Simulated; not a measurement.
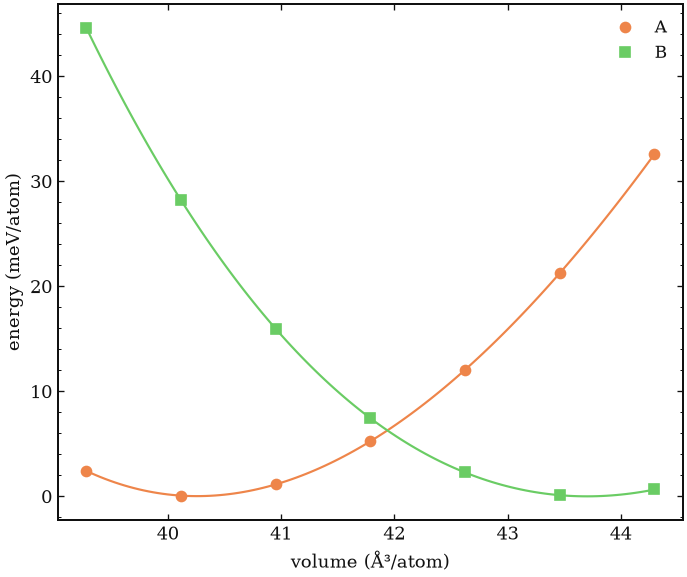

The figure compares two calculations of the energy against volume, each curve from its own zero. The first is for PbI₂, space group P-3m1 (No. 164).

The cell holds 3 atoms.

Computed with an electronic-structure code: plane-wave DFT, no spin polarisation; energies at scaled volumes of the given cell, shape and fractions fixed, counted from the fit's minimum, third-order Birch-Murnaghan fit. Level: LDA.

- k mesh: 7×7×4
- occupations: Fermi–Dirac
- smearing width: 0.05 eV
- potentials: built-in PAW
- wave cutoff: 420 eV
- density cutoff: 1680 eV

In the second, the level changes from LDA to r2SCAN. The second calculation uses wave cutoff 500.0 eV and k mesh 7×7×4.

**Which of A and B is the second calculation, and what did the change do?**

B. The equilibrium volume rises from 40.26 to 43.70 Å³/atom (+8.5 %) and the bulk modulus falls from 30.9 to 26.2 GPa (−15 %).

For both, limits of the calculation: spin-orbit coupling left out, heavy elements; shape and atomic fractions are frozen while scaling, which makes layered, chain and framework solids too stiff.

V0 and the bulk modulus come from third-order Birch–Murnaghan fits.

Timing: 16 timed runs behind this (inputs of 3 atoms) took 6.9 to 82 s of wall time each (median 9.7 s), on 2 threads of AMD EPYC 7R43 (Zen 3) or Intel Xeon at 2.5 GHz (Skylake/Cascade Lake). Of these: r2SCAN single point (7 runs), 6.9 to 9.7 s each; LDA equation of state, 82 s. This isn't a like-for-like benchmark. The hosts were shared with other jobs. The program was a development build.
